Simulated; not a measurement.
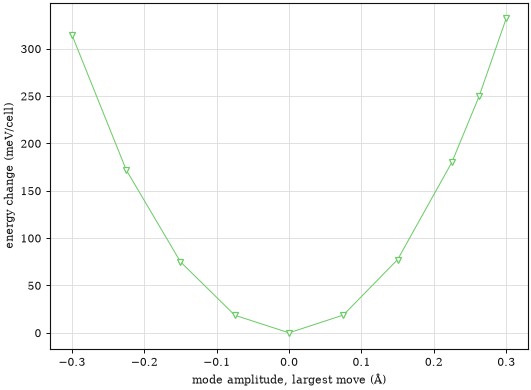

Plotted: energy change against mode amplitude for ZnS, space group P6_3mc (No. 186).

Starting cell:
```xyz
8
Lattice="-3.8067 0.0000 0.0000 0.0000 0.0000 -6.2457 0.0000 -6.5934 0.0000" Properties=species:S:1:pos:R:3 pbc="T T T"
Zn   -1.9034   -1.0989   -6.2121
Zn    0.0000   -4.3956   -6.2121
Zn    0.0000   -2.1978   -3.0892
Zn   -1.9034   -5.4945   -3.0892
S    -1.9034   -1.0989   -3.8748
S     0.0000   -4.3956   -3.8748
S     0.0000   -2.1978   -0.7519
S    -1.9034   -5.4945   -0.7519
```

Displacement pattern for amplitude 1 (x, y, z for each atom, in the order of the cell):
| atom | x | y | z |
| --- | --- | --- | --- |
| Zn1 | 0.00 | 1.00 | 0.00 |
| Zn2 | 0.00 | 1.00 | 0.00 |
| Zn3 | 0.00 | −1.00 | 0.00 |
| Zn4 | 0.00 | −1.00 | 0.00 |
| S5 | 0.00 | −0.82 | 0.00 |
| S6 | 0.00 | −0.82 | 0.00 |
| S7 | 0.00 | 0.82 | 0.00 |
| S8 | 0.00 | 0.82 | 0.00 |

Calculation: a normal mode of the cell frozen into a crystal at growing amplitude, by plane-wave density functional theory with PAW datasets, free energies less that of the undisturbed cell; scalar-relativistic. Level: r2SCAN, no spin polarisation.

wave cutoff 500 eV; k mesh 6×4×4; occupations Gaussian; smearing width 0.05 eV; k shift (0, 0, 0) (mesh steps); start relaxed.

Question: Does the undistorted structure sit at the bottom of the curve?

Answer: Yes: the energy rises on both sides of the starting structure, which is therefore a minimum along this path.

Question: What does the calculation give for the harmonic force constant k (E = k x²/2 near the start)?

Answer: 6.6 eV/Å².

Question: What does the calculation give for the phonon wavenumber?

Answer: 71.1 cm⁻¹.

Cost: 10 of the runs behind this (r2SCAN single point; inputs of 8 atoms) took 19 to 26 s of wall time each (median 23 s), on 2 threads of virtual AMD Turin (Zen 5). Launch command: `dft run input.yaml --threads 2 --pin off --max-ram 5120MiB --backend cpu --events-out ev --progress --plain --runs-dir out`. The hosts were shared, so the times are rough. The program was a development build.
